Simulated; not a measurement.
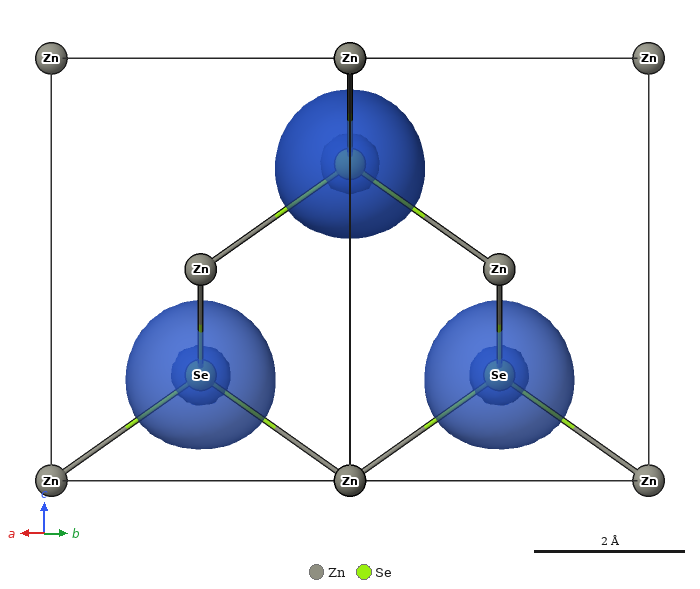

*ZnSe. Density of the Kohn–Sham states from −13.3 to −12.2 eV about the valence-band maximum (a separate group of bands (semicore or deep states)), scaled to one electron a cell: blue surface at 0.08 1/Å³, in the conventional cell seen along [110].*

Space group F-43m.

Computed with DFT PBEsol, scalar-relativistic, plane waves, PAW.

The plotted fields are those of the smooth pseudo-waves, so they aren't physical inside the PAW spheres.

Input

```
crystal:
  lattice:
    - [0.0, 2.8338, 2.8338]
    - [2.8338, 0.0, 2.8338]
    - [2.8338, 2.8338, 0.0]
  atoms:
    - { symbol: Zn, position: [0.0, 0.0, 0.0] }
    - { symbol: Se, position: [0.25, 0.25, 0.25] }
basis:
  ecutwfc: 420
  fft_grid_basis: typed
kpoints:
  mp_grid: { grid: [10, 10, 10] }
hamiltonian:
  xc: pbesol
scf:
  occupations: { method: gaussian, width: 0.05 }
  n_extra_bands: 6
output:
  forces: true
  stress: false
  eigenvalues: true
  bader: false
  write_density: false
  volumetric_format: npy
  band_densities:
    - { e_range: [-1.19, -0.58] }
    - { e_range: [0.57, 1.18] }
    - { e_range: [-5.88, -4.1] }
    - { e_range: [-4.1, -2.34] }
    - { e_range: [-5.89, -0.56] }
    - { e_range: [-7.19, -6.45] }
    - { e_range: [-13.9, -12.77] }
  dos:
    e_range: [-30, 8]
    de: 0.02
    method: { smearing: { sigma: 0.03, scheme: gaussian } }
    projected: { site_lists: { Se: [Se], Zn: [Zn] } }
checkpoint:
  read: start.run
  write: ck
  compress: false
  write_wavefunctions: false
  write_every: 100000
```

Command:

```sh
dft run input.yaml --threads 2 --pin off --max-ram 4096MiB --backend cpu --events-out ev --progress --plain --runs-dir out
```

The picture shows the conventional cell (a = 5.67 Å, b = 5.67 Å, c = 5.67 Å, α = 90.00°, β = 90.00°, γ = 90.00°).

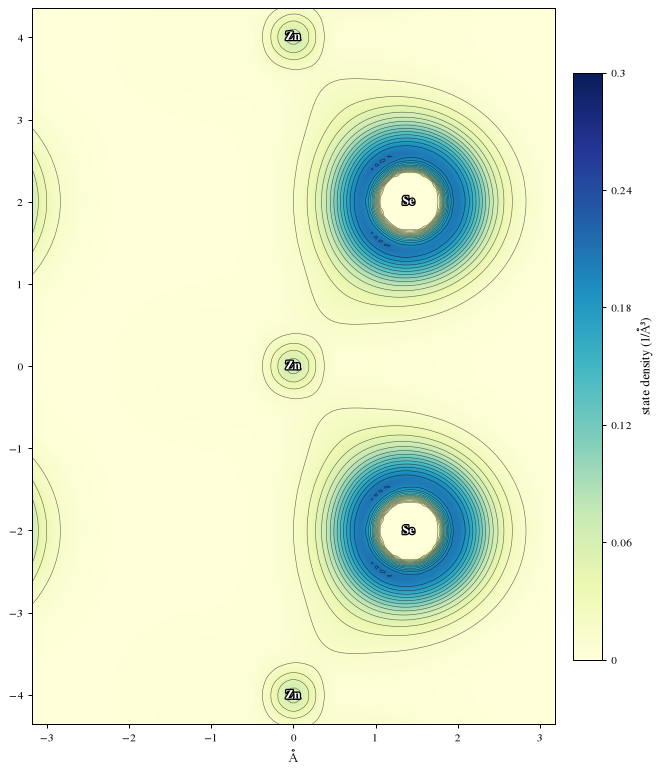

Also shown: a map on the (101) plane of the conventional cell.

What is the character of these states?

Answer. Löwdin projections on the PAW files' atomic orbitals give Se 4s (90 %) and Zn 4s (10 %).
- In space (atomic cells sized by Bader volumes) the density divides as Se about 90 % and Zn about 10 %.
- The group holds 2 electrons when full, in the cell of the calculation (2 atoms).

Of two timed runs behind this (inputs of 2 atoms), the shorter needed 1.1 s of wall time and the longer 7.6 s, on 2 threads of Intel Xeon 6975P-C (Granite Rapids). The hosts were shared, so the times are rough. The program was a development build.
